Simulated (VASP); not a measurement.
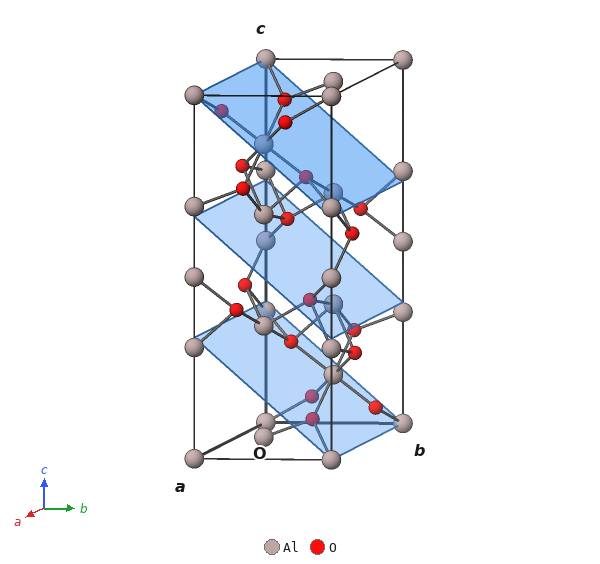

Every member of one family of equally spaced planes, hx + ky + lz = a whole number, that cuts the unit cell is shaded (one member passes through the origin O, touching the cell only at an edge or corner). Crystal: Al₂O₃, the geometry relaxed with VASP Kohn-Sham DFT of a periodic cell, RPBE with D3, VASP PAW PBE potentials, recommended (VASP). All values are computed from the atomic coordinates in the standard setting (tolerance 0.002 Å).

a = 4.836 Å, b = 4.836 Å, c = 13.479 Å, α = 90.00°, β = 90.00°, γ = 120.00°.

> Index the planes.

(0 1 3), in four indices (0 1 −1 3); the opposite sign names the same planes. The member next to the origin meets the axes a never, b at 1, c at 1/3.

> What is the spacing?

d = 3.064 Å.

> Which atoms of the cell lie in these planes (within 0.03 Å)?

1 of the 12 Al.

> The space group is No. 148, R-3, hexagonal axes. How many reflections hkl are equivalent to this one (itself included), and does it occur?

6 reflections are equivalent in the Laue class -3. The reflection is systematically absent, by the centring.

Run time: the RPBE+D3 cell relaxation behind this (10 atoms in its input) took 14 min (wall time) on one MPI rank of AMD EPYC 9R45 (Zen 5). Launch command: `mpirun -np 1 vasp_std > vasp.out`. The host was shared with other jobs.
